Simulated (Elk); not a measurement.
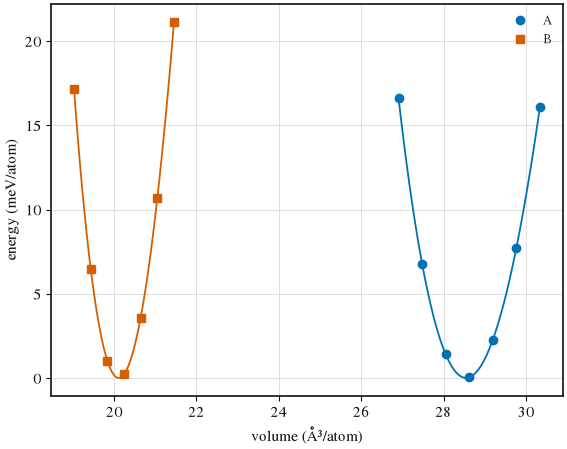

The figure compares two calculations of the energy against volume, each curve from its own zero. The first is for GaSb, space group F-43m (No. 216).

The cell holds 2 atoms.

Calculation (Elk 11.2.3 (patched build)): all-electron LAPW DFT, no spin polarisation; energies at scaled volumes of the given cell, shape and fractions fixed, counted from the fit's minimum, third-order Birch-Murnaghan fit. Level: PBEsol.

```csv
setting,value
k mesh,8×8×8
occupations,Fermi–Dirac
smearing width,0.05 eV
potentials,APW+lo converged
program settings,rgkmax 10
```

In the second, Sb is replaced by P on all its sites, which gives GaP in the same structure.

Q: Which of A and B is the second calculation, and what did the change do?

A: B. The equilibrium volume falls from 28.55 to 20.11 Å³/atom (−30 %) and the bulk modulus rises from 50.9 to 84.9 GPa (+67 %).

V0 and the bulk modulus come from third-order Birch–Murnaghan fits.

Two timed runs behind this (PBEsol equation of state; inputs of 2 atoms) took 18 min of wall time each, on 2 threads of Arm Neoverse V2. Launch command: `OMP_NUM_THREADS=2 elk`. The hosts were shared with other jobs, which can slow a run.
